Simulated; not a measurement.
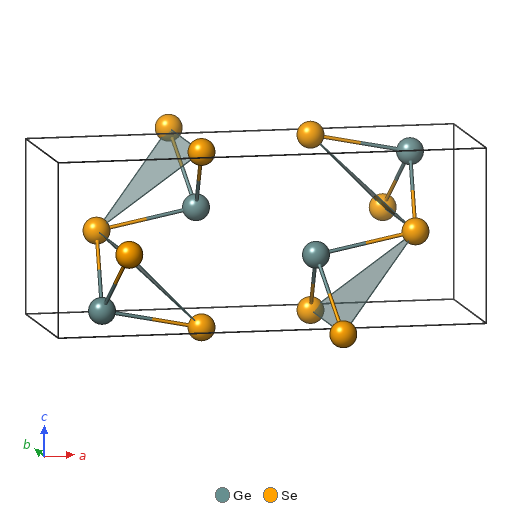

System: GeSe, space group Pnma (No. 62). The picture shows the cell.

Structure:
```yaml
crystal:
  lattice:
    - [10.83300, 0.00000, 0.00000]
    - [0.00000, 3.83550, 0.00000]
    - [0.00000, 0.00000, 4.39540]
  atoms:
    - { symbol: Ge, position: [0.37899, 0.75000, 0.61130] }
    - { symbol: Ge, position: [0.12101, 0.25000, 0.11130] }
    - { symbol: Ge, position: [0.87899, 0.75000, 0.88870] }
    - { symbol: Ge, position: [0.62101, 0.25000, 0.38870] }
    - { symbol: Se, position: [0.14650, 0.75000, 0.49760] }
    - { symbol: Se, position: [0.35350, 0.25000, 0.99760] }
    - { symbol: Se, position: [0.64650, 0.75000, 0.00240] }
    - { symbol: Se, position: [0.85350, 0.25000, 0.50240] }
```

How it was computed, with an electronic-structure code: one atom of a crystal moved along a line, all else fixed, by plane-wave density functional theory with PAW datasets, free energies less that of the undisturbed cell; scalar-relativistic. Level: LDA, no spin polarisation.

- wave cutoff: 420 eV
- k mesh: 4×8×6
- occupations: Gaussian
- smearing width: 0.05 eV
- k shift: (0, 0, 0) (mesh steps)
- start: as given
- moved atom: 5
- direction: (−0.08314, −0.5774, 0.8122) (Cartesian unit vector)

Describe the result: the energy change and force along the direction (sum over moved atoms) against displacement. The displacement takes the values −0.3000, −0.2250, −0.1500, −0.0750, 0.0000, 0.0750, 0.1500, 0.2250, 0.2625, 0.3000 Å.

The energy rises on both sides of the starting structure, which is therefore the lowest of these points. The energy change is 0.3114 eV/cell at displacement −0.3000 Å and 0.1758 eV/cell at 0.3000 Å; the lowest computed point is at displacement 0.0000 Å (0.0000 eV/cell), in a single well. The force along the direction (sum over moved atoms) falls from 2.41 eV/Å at displacement −0.3000 Å to −0.97 eV/Å at 0.3000 Å, and changes sign near −0.002 Å. The harmonic force constant k (E = k x²/2 near the start) is 5.2 eV/Å².

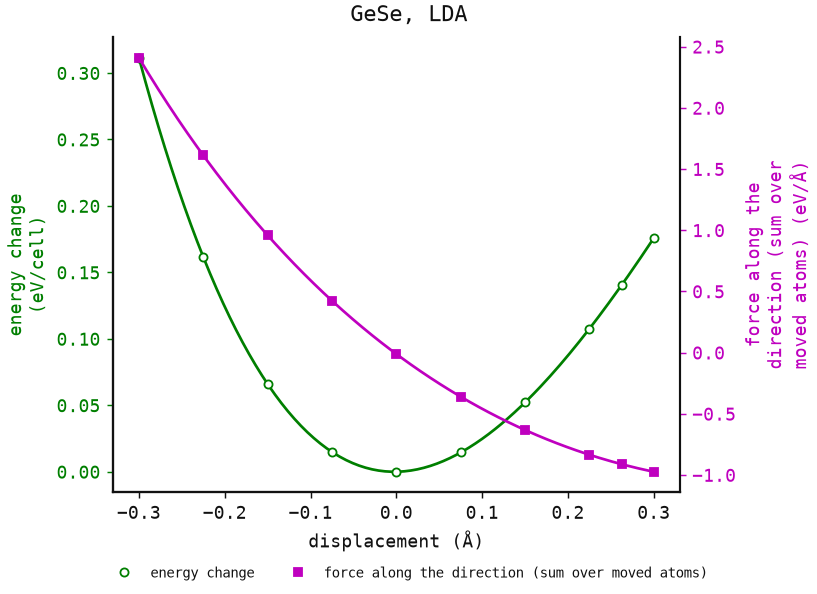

Note: reference crystal is not relaxed.

Run times: 10 of the runs behind this (LDA single point; inputs of 8 atoms) took 17 to 60 s of wall time each (median 51 s), on 2 threads of Intel Xeon Platinum 8488C (Sapphire Rapids). Launch command: `dft run input.yaml --threads 2 --pin off --max-ram 5120MiB --backend cpu --events-out ev --progress --plain --runs-dir out`. The hosts were shared, and the program was a development build.
